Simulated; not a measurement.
**WN2: 8 runs along one coordinate**

System: WN2 (P-6m2, 3 atoms in the cell).
Method: DFT PBE, scalar-relativistic, plane waves, PAW, no spin polarisation.

The 8 runs differ only in the geometry, by an even scaling of the cell at fixed fractional positions. The structure derives from a Materials Project entry.

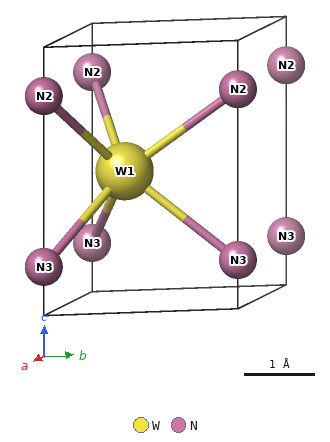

Figure 1. The structure of run 5 (ball-and-stick view of the cell of the calculation, seen slightly off an axis; atoms are numbered from 1 in the order of the input).

### Input of run 5
```yaml
crystal:
  lattice:
    - [2.9095445103, 0.0, 0.0]
    - [-1.4547722551, 2.5197394593, 0.0]
    - [0.0, 0.0, 3.8915366874]
  atoms:
    - { symbol: W, position: [0.6666666667, 0.3333333333, 0.5] }
    - { symbol: "N", position: [1.0, 0.0, 0.8182524167] }
    - { symbol: "N", position: [1.0, 0.0, 0.1817475833] }
basis:
  ecutwfc: 520.0
kpoints:
  mp_grid: { grid: [12, 12, 8] }
hamiltonian:
  xc: pbe
scf:
  occupations: { method: gaussian, width: 0.05 }
output:
  forces: true
  stress: true
  eigenvalues: true
```

Command:
```bash
dft run input.yaml --threads 1 --pin off --max-ram 2048MiB --backend cpu --events-out ev --progress --plain --runs-dir out
```

Lattice vectors (Å) and fractional positions of run 5:
```
   2.909545    0.000000    0.000000
  -1.454772    2.519739    0.000000
   0.000000    0.000000    3.891537
W   0.666667  0.333333  0.500000
N   1.000000  0.000000  0.818252
N   1.000000  0.000000  0.181748
```

Run 4 differs from it as follows:
```diff
-    - [2.9095445103, 0.0, 0.0]
-    - [-1.4547722551, 2.5197394593, 0.0]
-    - [0.0, 0.0, 3.8915366874]
+    - [2.8937537478, 0.0, 0.0]
+    - [-1.4468768739, 2.5060642578, 0.0]
+    - [0.0, 0.0, 3.8704164291]
```

### Results, with one run withheld

```csv
run,volume per atom (Å³),"free energy per atom, from the lowest run given (meV)",pressure (GPa),gap on the mesh (eV)
1,8.892,78.49,36.34,1.35
2,9.046,47.72,27.80,1.32
3,9.201,24.70,19.91,1.26
4,9.356,?,?,?
5,9.510,0.00,6.09,1.16
6,9.974,7.64,−10.64,1.01
7,10.284,37.16,−19.62,0.92
8,10.438,57.92,−23.52,0.88
```

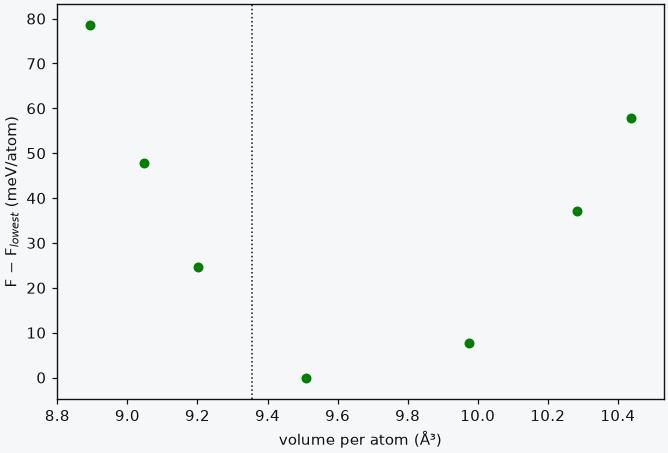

Figure 2. Free energy per atom of the runs given; the dotted line marks run 4.

What should run 4 give?

A cubic polynomial in V^(−2/3) (the Birch–Murnaghan form), fitted to the 7 runs given, misses them by at most 0.01 meV per atom. With x = V^(−2/3) − 0.22150 Å⁻², it reads F = −2.2716 + 1128.8 x + 5.0823e+05 x² + 4.7733e+05 x³ (meV per atom). At run 4 it gives 8.98 meV per atom, and the run itself gives 8.98. The slope of the fit gives a pressure −dF/dV of 12.68 GPa there, and the run prints 12.68 GPa. The fit has its minimum at 9.665 Å³ per atom, where V d²F/dV² gives 363 GPa. Cell shape and fractional positions are held, so this is the stiffness under even scaling; the relaxed bulk modulus wasn't computed. The gap on the mesh goes, without turning, from 1.35 eV in run 1 to 0.88 eV in run 8; run 4 has 1.21 eV. These are gaps of this functional on this mesh, which can miss the band edges; they aren't the measured gap.

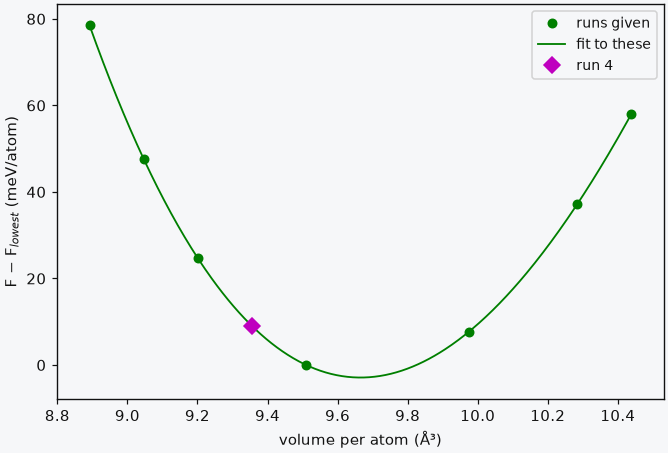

Figure 3. The fit and the withheld run.

### Output, shortened to warnings, some set-up lines, iterations and results (run 4)
```
Basis set: ecut = 520 eV, 759 PW (Γ), exchange–correlation on 48×48×60 points (8 copies of the dense FFT grid, shifted against one another)
Symmetry: 12 space group operations
k-points: 95 of 1152 (time reversal used)
Initial density: superposition of atomic densities (neutral atoms: chi_scale 0, normalization atom), corrected by the library's trained network
[...]
SCF iter   1: F=—  HF=-11153.590003 eV  |F-HF|=—  |Δ(HF+E_count)|=         —  Δρ=1.13e-2  dr2=1.70e-2  ethr=1.77e-3  ⟨swp⟩=6.0  Hψ=8186  notcnv=0
SCF iter   2: F=—  HF=-11153.589971 eV  |F-HF|=—  |Δ(HF+E_count)|=   3.18e-5  Δρ=5.40e-3  dr2=3.04e-3  ethr=7.07e-5  ⟨swp⟩=1.1  Hψ=2297  notcnv=0
SCF iter   3: F=—  HF=-11153.590693 eV  |F-HF|=—  |Δ(HF+E_count)|=   7.22e-4  Δρ=5.76e-4  dr2=6.16e-5  ethr=1.27e-5  ⟨swp⟩=2.0  Hψ=2162  notcnv=0
SCF iter   4: F=—  HF=-11153.590689 eV  |F-HF|=—  |Δ(HF+E_count)|=   3.94e-6  Δρ=1.32e-4  dr2=1.37e-6  ethr=2.56e-7  ⟨swp⟩=2.0  Hψ=2187  notcnv=0
SCF iter   5: F=-11153.590691 eV  HF=-11153.590691 eV  |F-HF|=2.83e-8  |Δ(HF+E_count)|=   1.39e-6  Δρ=2.48e-5  dr2=4.82e-8  ethr=5.69e-9  ⟨swp⟩=2.0  Hψ=2539  notcnv=0
SCF iter   6: F=-11153.590691 eV  HF=-11153.590691 eV  |F-HF|=9.60e-10  |Δ(HF+E_count)|=   3.58e-8  Δρ=4.04e-6  dr2=1.43e-9  ethr=2.01e-10  ⟨swp⟩=3.1  Hψ=5834  notcnv=0
SCF 1 converged in 6 iterations: F = -11153.590691 eV  dr2 = 1.43e-9
SCF converged after 6 iterations
Free energy (F): -11153.590691 eV
Harris-Foulkes:  -11153.590691 eV  (|F-HF|=9.60e-10)
Internal energy: -11153.590691 eV  (E = F + TS)
E sigma→0 (E₀):  -11153.590691 eV
Fermi energy:    18.815704 eV
--- Per-component energies (eV) ---
  E_band       = -76.489366
  E_kinetic    = 718.221815
  E_local      = -1043.459222  (includes V_loc(G=0)·N_el)
  E_nonlocal   = 90.575741
  E_hartree    = 357.303117
  E_xc         = -388.184938
  E_vxc        = -393.047641  (∫ρ·V_xc dr)
  E_paw        = -8817.145660  (= ΣΔE_a)
  E_vpaw       = -163.386140  (= ΣTr[D̂ρ^β])
  E_aug_tail   = -0.000009  (compensation charges beyond the density's cutoff)
  E_ewald      = -2070.901535
  E_smearing   = -0.000000  (= −TS)
  E_closure    = 0.000000  (closes the sum)
  Σ components = -11153.590691   (vs F -11153.590691, Δ=0.00e0)
--- Forces (eV/Å), atoms counted from 1 ---
  atom   1  W      0.00000000    -0.00000000     0.00000000
  atom   2  N     -0.00000000    -0.00000000     0.13641998
  atom   3  N     -0.00000000    -0.00000000    -0.13641998
  max |Σ_I F_I| component: 6.85e-16 eV/Å
--- Stress (GPa, compression-positive) ---
       11.371859       0.000000      -0.000000
        0.000000      11.371859       0.000000
       -0.000000       0.000000      15.308214
  P = ⅓ Tr σ = 12.6840 GPa (126.840 kbar)
```

Notes: Spin–orbit coupling is left out, which matters for W.

Time and hardware: 8 timed runs behind this (PBE single point; inputs of 3 atoms) took 2.2 to 3.2 s of wall time each (median 2.3 s), on one thread of Intel Xeon 6975P-C (Granite Rapids). The hosts were shared, so the times are rough. The program was a development build.
